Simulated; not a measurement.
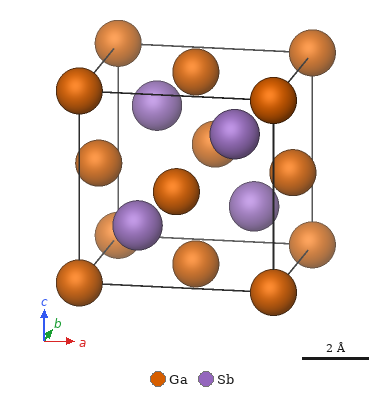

The crystal in a spheres-only representation, seen slightly off an axis. The conventional unit cell is outlined; an atom on or near a face, edge or corner is repeated at each equivalent position.

Cell parameters: a = 6.03 Å, b = 6.03 Å, c = 6.03 Å, α = 90.00°, β = 90.00°, γ = 90.00°.

Q: What is the formula unit?

A: GaSb. The cell holds 4 Ga, 4 Sb, counting shared atoms by their share.

Q: Which crystal system and lattice type is this?

A: Face-centred cubic.

Q: State the space group and its number.

A: F-43m (No. 216), with Ga on 4a and Sb on 4c.

Q: Which known structure type is this?

A: Zinc blende (sphalerite type).

The starting point was a structure as deposited in the Crystallography Open Database. The cell was then strained or its atoms displaced on purpose. It was the input of a calculation with the program.

Cost: the PBEsol single point behind this (2 atoms in its input) needed 9.6 s of wall time on one thread (processor not recorded). The program was a development build.
